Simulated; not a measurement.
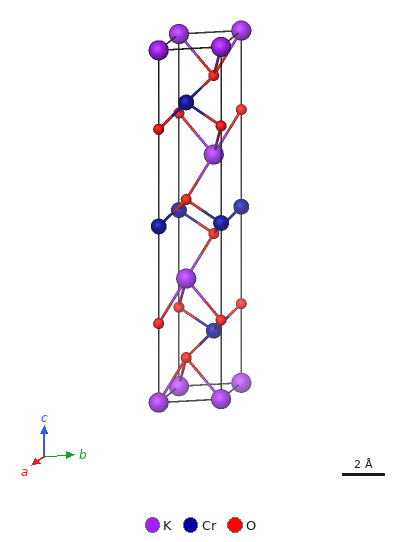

Fig. 1: The structure (ball-and-stick view of the cell 3 times as large as that of the calculation, set on its symmetry axes, seen slightly off an axis). An atom can appear more than once, as a periodic image.

**Run report: KCrO2, single-point calculation**

System: KCrO2 (4 atoms in the cell).
Method: DFT, PBE, plane waves, PAW, Ueff = 3.7 eV on Cr d.

The structure derives from an entry of the Crystallography Open Database. The run did not end well.

The program's output:
```
basis.fft_grid_basis auto: the FFT boxes are laid along the combinations [[1, 0, -1], [0, 1, -1], [0, 0, 1]] of the cell's own vectors, 3.067, 3.067 and 6.138 Å long. The dense box has 24×24×45 points. Along the cell's own vectors, as sized, it would have 45×45×45, 3.52 times as many. Of the 12 symmetry operations that the crystal satisfies within crystal.symmetry.tolerance (time reversal apart; of a slab, those that keep its plane) the dense box along the cell's own vectors carries 12, and the one as laid loses 8 of those. basis.fft_grid_basis: typed keeps the cell's own vectors: state it where this run's energies or levels are differenced outside the engine with another run's, or held beside a run that keeps those vectors.
K: projections on atomic orbitals take those of the free atom [Ne] 3s2 3p6 4s1, of charge +0.00 (hamiltonian.pseudopotentials.projection_atoms); the dataset's partial waves leave at most 2.3e-7 of an orbital's norm unspanned inside its sphere
Cr: projections on atomic orbitals take those of the free atom [Ne] 3s2 3p6 3d5 4s1, of charge +0.00 (hamiltonian.pseudopotentials.projection_atoms); the dataset's partial waves leave at most 7.0e-7 of an orbital's norm unspanned inside its sphere
O: projections on atomic orbitals take those of the free atom [He] 2s2 2p4, of charge +0.00 (hamiltonian.pseudopotentials.projection_atoms); the dataset's partial waves leave at most 1.9e-8 of an orbital's norm unspanned inside its sphere
Engine: dft, aarch64-unknown-linux-gnu
Pseudopotentials: kind: paw
Pseudopotential: K, paw, valence charge 9, recommended cutoff 420 eV (normal), K.paw
Pseudopotential: Cr, paw, valence charge 14, recommended cutoff 420 eV (normal), Cr.paw
Pseudopotential: O, paw, valence charge 6, recommended cutoff 420 eV (normal), O.paw
Functional definition: PBE
  parameter kappa = 0.804
  parameter beta = 0.06672455060314922
  exchange = pbe_x(kappa = kappa, mu = beta*pi^2/3)
  correlation = pbe_c(beta = beta)
Crystal: 4 atoms, lattice volume = 47.867 Å³
Basis set: ecut = 420 eV, 955 PW (Γ), FFT grids on a1−a3, a2−a3, a3, exchange–correlation on 48×48×90 points (8 copies of the dense FFT grid, shifted against one another)
Bands: 23, of which v1, the nominal top of the filled ones, is band 18 counted from 1 (17 counted from 0)
Symmetry: 1 space group operations
k-points: 504 of 1000 (time reversal used)
Non-local potential: K, projectors of the file, l = 0: 3, l = 1: 2, l = 2: 2
Non-local potential: Cr, projectors of the file, l = 0: 3, l = 1: 2, l = 2: 3, l = 3: 1
Non-local potential: O, projectors of the file, l = 0: 2, l = 1: 2, l = 2: 1
PAW form: soft (Blöchl's): semilocal exchange-correlation on the pseudo side does not see the compensation charge
PAW one-centre angular grid: K, 110 points (default); XC on 64 Gauss nodes
PAW one-centre angular grid: Cr, 590 points (default); XC on 64 Gauss nodes
PAW one-centre angular grid: O, 110 points (default); XC on 64 Gauss nodes
Initial density: superposition of atomic densities (chi_scale 0.1, normalization cell, long waves kept (reshape's long-wave potential 0.17 eV rms))
Starting moments: Σ|m| = 3 μB on 1 of 4 sites
Initial wavefunctions: pseudopotential atomic-orbital guess
Functional: x = pbe(κ = 0.804, μ = 0.2195149727645171), c = pbe(β = 0.06672455060314922)
SCF iter   1: F=—  HF=-6050.511870 eV  |F-HF|=—  |Δ(HF+E_count)|=         —  Δρ=6.16e-2 (↑6.16e-2 ↓3.79e-2)  dr2=8.30e0  dr2_m=3.20e-1  M=2.861 μB ∫|m|=3.239 μB  β_m=0.30  ethr=3.10e-3  ⟨swp⟩=7.0  Hψ=114122  notcnv=0
preconditioner: resta → none: no Penn estimate of ε∞ (the spectrum reads as a metal's), so the residual is mixed unfiltered; type scf.mixing.eps_inf to filter at a value of your own  [metal: Δε(μ)=0.010 eV  Ē_g=12.731 eV  σ=0.050 eV  W_gap=0.11  ℏωp=26.8 eV]
SCF iter   2: F=—  HF=-6049.753611 eV  |F-HF|=—  |Δ(HF+E_count)|=   7.58e-1  Δρ=4.28e-2 (↑4.28e-2 ↓2.14e-2)  dr2=9.41e-1  dr2_m=2.02e-1  M=3.000 μB ∫|m|=3.566 μB  β_m=1.00  ethr=3.10e-3  ⟨swp⟩=3.0  Hψ=56622  notcnv=0  defer=571
preconditioner: resta → Resta (q_TF=auto, 2.590 Å⁻¹)  ε∞=5.8, the Penn estimate 5.799933643198678  [insulator: Δε(μ)=1.591 eV  Ē_g=12.249 eV  σ=0.050 eV  W_gap=1.00  ℏωp=26.8 eV]
spin=Collinear: Resta preconditioning applied to the charge; magnetization (m = ρ↑ − ρ↓) channel mixes plain (no charge-response kernel on spin).
SCF iter   3: F=—  HF=-6049.987836 eV  |F-HF|=—  |Δ(HF+E_count)|=   2.34e-1  Δρ=1.65e-2 (↑1.65e-2 ↓1.20e-2)  dr2=2.11e-1  dr2_m=1.43e-2  M=3.000 μB ∫|m|=3.481 μB  β_m=0.30  ethr=2.69e-3  ⟨swp⟩=2.4  Hψ=39132  notcnv=0  defer=572
SCF iter   4: F=—  HF=-6050.193582 eV  |F-HF|=—  |Δ(HF+E_count)|=   2.06e-1  Δρ=1.22e-2 (↑1.22e-2 ↓8.30e-3)  dr2=9.29e-2  dr2_m=1.12e-2  M=3.000 μB ∫|m|=3.446 μB  β_m=0.30  ethr=6.04e-4  ⟨swp⟩=2.1  Hψ=28513  notcnv=0  defer=566
SCF iter   5: F=—  HF=-6050.327988 eV  |F-HF|=—  |Δ(HF+E_count)|=   1.34e-1  Δρ=6.37e-3 (↑3.83e-3 ↓6.37e-3)  dr2=3.37e-2  dr2_m=5.13e-3  M=3.000 μB ∫|m|=3.432 μB  β_m=0.30  ethr=2.65e-4  ⟨swp⟩=2.5  Hψ=45163  notcnv=0  defer=566
SCF iter   6: F=—  HF=-6050.386981 eV  |F-HF|=—  |Δ(HF+E_count)|=   5.90e-2  Δρ=9.38e-3 (↑9.38e-3 ↓2.01e-3)  dr2=4.50e-2  dr2_m=1.13e-2  M=3.000 μB ∫|m|=3.374 μB  β_m=0.30  ethr=9.62e-5  ⟨swp⟩=2.7  Hψ=42747  notcnv=0  defer=566
SCF iter   7: F=—  HF=-6050.414775 eV  |F-HF|=—  |Δ(HF+E_count)|=   2.78e-2  Δρ=5.11e-3 (↑5.11e-3 ↓2.33e-3)  dr2=6.12e-3  dr2_m=5.71e-3  M=3.000 μB ∫|m|=3.360 μB  β_m=0.30  ethr=9.62e-5  ⟨swp⟩=2.5  Hψ=38919  notcnv=0  defer=553
SCF iter   8: F=—  HF=-6050.432374 eV  |F-HF|=—  |Δ(HF+E_count)|=   1.76e-2  Δρ=3.27e-3 (↑2.19e-3 ↓3.27e-3)  dr2=6.86e-4  dr2_m=3.21e-3  M=3.000 μB ∫|m|=3.347 μB  β_m=0.30  ethr=1.75e-5  ⟨swp⟩=2.4  Hψ=40530  notcnv=0  defer=553
SCF iter   9: F=—  HF=-6050.442180 eV  |F-HF|=—  |Δ(HF+E_count)|=   9.81e-3  Δρ=2.96e-3 (↑2.02e-3 ↓2.96e-3)  dr2=4.94e-4  dr2_m=2.69e-3  M=3.000 μB ∫|m|=3.330 μB  β_m=0.30  ethr=1.96e-6  ⟨swp⟩=2.2  Hψ=36203  notcnv=0  defer=553
SCF iter  10: F=—  HF=-6050.447973 eV  |F-HF|=—  |Δ(HF+E_count)|=   5.79e-3  Δρ=2.95e-3 (↑2.95e-3 ↓1.94e-3)  dr2=5.63e-4  dr2_m=2.61e-3  M=3.000 μB ∫|m|=3.312 μB  β_m=0.30  ethr=1.41e-6  ⟨swp⟩=2.5  Hψ=39579  notcnv=0  defer=553
Mixer restart at iter 10: flushing history
spin-set hold released at iteration 10 (site moments contracting): the magnetisation degrees of freedom join the quasi-Newton model from the next iteration; the mixer history was flushed
SCF iter  11: F=—  HF=-6050.451580 eV  |F-HF|=—  |Δ(HF+E_count)|=   3.61e-3  Δρ=2.42e-3 (↑2.42e-3 ↓1.78e-3)  dr2=2.97e-4  dr2_m=1.93e-3  M=3.000 μB ∫|m|=3.300 μB  β_m=0.58  ethr=1.41e-6  ⟨swp⟩=2.3  Hψ=31744  notcnv=0  defer=553
SCF iter  12: F=—  HF=-6050.457328 eV  |F-HF|=—  |Δ(HF+E_count)|=   5.75e-3  Δρ=1.17e-3 (↑1.17e-3 ↓5.31e-4)  dr2=2.58e-4  dr2_m=3.14e-4  M=3.000 μB ∫|m|=3.253 μB  β_m=0.78  ethr=8.48e-7  ⟨swp⟩=2.0  Hψ=42814  notcnv=0  defer=553
SCF iter  13: F=—  HF=-6050.457646 eV  |F-HF|=—  |Δ(HF+E_count)|=   3.18e-4  Δρ=6.03e-4 (↑5.85e-4 ↓6.03e-4)  dr2=5.57e-4  dr2_m=1.27e-5  M=3.000 μB ∫|m|=3.238 μB  β_m=0.68  ethr=7.38e-7  ⟨swp⟩=2.0  Hψ=41932  notcnv=0  defer=553
SCF iter  14: F=—  HF=-6050.457576 eV  |F-HF|=—  |Δ(HF+E_count)|=   6.97e-5  Δρ=1.44e-4 (↑1.13e-4 ↓1.44e-4)  dr2=2.44e-5  dr2_m=1.91e-6  M=3.000 μB ∫|m|=3.236 μB  β_m=0.84  ethr=7.38e-7  ⟨swp⟩=2.2  Hψ=32867  notcnv=0  defer=553
SCF iter  15: F=—  HF=-6050.457574 eV  |F-HF|=—  |Δ(HF+E_count)|=   2.00e-6  Δρ=3.59e-5 (↑9.69e-6 ↓3.59e-5)  dr2=7.79e-7  dr2_m=1.15e-7  M=3.000 μB ∫|m|=3.235 μB  β_m=0.84  ethr=6.97e-8  ⟨swp⟩=1.5  Hψ=27205  notcnv=0  defer=553
iter 16 met the thresholds in force, and the SCF goes on: an eigenvalue changes by 0.32 meV, over its tolerance of 0.07 meV (output.eigenvalues, Limitations)
SCF iter  16: F=-6050.457574 eV  HF=-6050.457574 eV  |F-HF|=1.51e-8  |Δ(HF+E_count)|=   5.07e-8  Δρ=7.73e-6 (↑7.73e-6 ↓3.29e-6)  dr2=2.55e-8  dr2_m=6.59e-9  M=3.000 μB ∫|m|=3.235 μB  β_m=0.82  ethr=2.86e-10  ⟨swp⟩=5.6  Hψ=97355  notcnv=0
iter 17 met the thresholds in force, and the SCF goes on: an eigenvalue changes by 0.25 meV, over its tolerance of 0.07 meV (output.eigenvalues, Limitations)
SCF iter  17: F=-6050.457574 eV  HF=-6050.457574 eV  |F-HF|=6.00e-9  |Δ(HF+E_count)|=  9.83e-10  Δρ=2.84e-6 (↑2.84e-6 ↓2.04e-6)  dr2=7.85e-9  dr2_m=5.23e-10  M=3.000 μB ∫|m|=3.235 μB  β_m=1.00  ethr=7.27e-11  ⟨swp⟩=1.2  Hψ=67694  notcnv=0
```

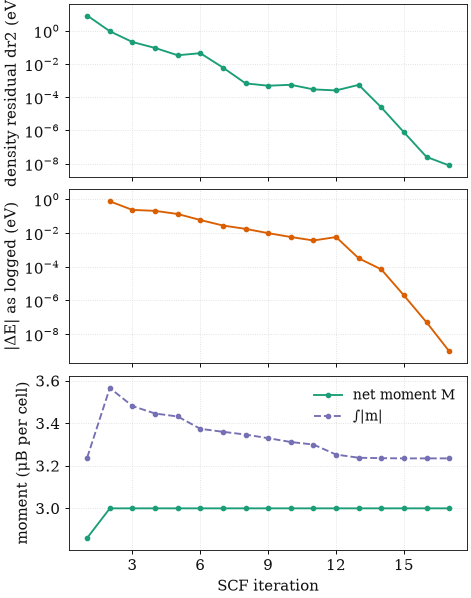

Fig. 2: Convergence of the self-consistent field: density residual dr2, size of the energy change and magnetic moment against the SCF iteration. The run ended after 17 iterations. The net moment goes from 2.9 to 3.0 μB per cell.

```
Mixer restart at iter 17: flushing history
Error: SIGTERM received: cancelled by the caller after 17 completed SCF iterations
```

This output came from the following input.

The input:
```yaml
crystal:
  lattice:
    - [1.533301929604, 0.8852522818224, 5.877418191827]
    - [-1.533301929604, 0.8852522818224, 5.877418191827]
    - [-1.609284615983e-18, -1.770504563596, 5.877418191835]
  atoms:
    - { symbol: K, position: [-9.089448034725e-21, -9.089448034725e-21, -9.089448034703e-21] }
    - { symbol: Cr, position: [0.5, 0.5, 0.5], spin: 3.0 }
    - { symbol: O, position: [0.2243634627801, 0.2243634627801, 0.2243634627801] }
    - { symbol: O, position: [0.7756365372199, 0.7756365372199, 0.7756365372199] }
  symmetry: { detect: false }
basis:
  ecutwfc: 420
  ecutrho_ratio: 4
kpoints:
  mp_grid: { grid: [10, 10, 10] }
hamiltonian:
  xc: pbe
  hubbard: { sites: [{ species: Cr, l: d, u_eff: 3.7 }] }
scf:
  occupations: { method: gaussian, width: 0.05 }
  mixing: { preconditioner: resta }
output:
  forces: true
  stress: true
magnetization:
  spin_polarized: true
```

Launch command:
```bash
dft run input.yaml --threads 4 --pin off --max-ram 8192MiB --backend cpu --events-out ev --progress --plain --runs-dir out
```

Outcome:

- outcome: stopped at the time limit
- space group (tolerance 0.01 Å): R-3m (166)
- hardware: 4 threads of Arm Neoverse V1, 24 GiB of memory available, shared host
- wall time: 63 s (CPU time 4 min)
- peak memory: 1.3 GiB

What went wrong:

Settings chosen away from the usual ones: scf.mixing.preconditioner = "resta", crystal.symmetry = {"detect": false}. The run was cut off by its time limit, so the output is incomplete. Warnings of the run: cancelled by the caller after 17 completed SCF iterations.
